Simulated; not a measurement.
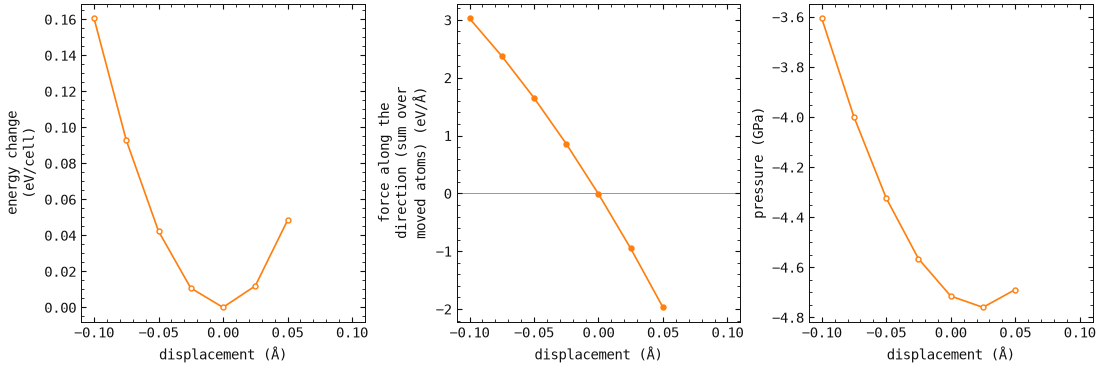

The picture above shows the energy change, force along the direction (sum over moved atoms) and pressure against displacement for BP, space group P6_3mc (No. 186).

Starting cell:
```xyz
4
Lattice="3.1883 0.0000 0.0000 -1.5942 2.7612 0.0000 0.0000 0.0000 5.2901" Properties=species:S:1:pos:R:3 pbc="T T T"
B     1.5942    0.9204    2.6472
B     0.0000    1.8408    0.0022
P     1.5942    0.9204    4.6267
P     0.0000    1.8408    1.9816
```

Calculation: all atoms of one element of a crystal moved along a line, all else fixed, by plane-wave density functional theory with PAW datasets, free energies less that of the undisturbed cell, pressure positive in compression; scalar-relativistic. Level: LDA, no spin polarisation.

wave cutoff 420 eV; k mesh 12×12×6; occupations Gaussian; smearing width 0.05 eV; k shift (0, 0, 0) (mesh steps); start as given; moved element B; direction (0, 0, 1) (Cartesian unit vector).

The points at displacement 0.0750 Å, 0.0875 Å and 0.1000 Å are left out of the plot. What values does the calculation give there?

```tsv
displacement (Å)	energy change (eV/cell)	force along the direction (sum over moved atoms) (eV/Å)	pressure (GPa)
0.0750	0.1111	-3.07	-4.488
0.0875	0.1530	-3.63	-4.354
0.1000	0.2019	-4.20	-4.202
```

Note: gap closes along the scan on a mesh chosen for the insulator; reference crystal is not relaxed.

Run times: 10 of the runs behind this (LDA single point; inputs of 4 atoms) took 2.3 to 3.3 s of wall time each (median 2.7 s), on one thread (processor not recorded). Launch command: `dft run input.yaml --threads 1 --pin off --max-ram 1228MiB --backend cpu --events-out ev --progress --plain --runs-dir out`. The program was a development build.
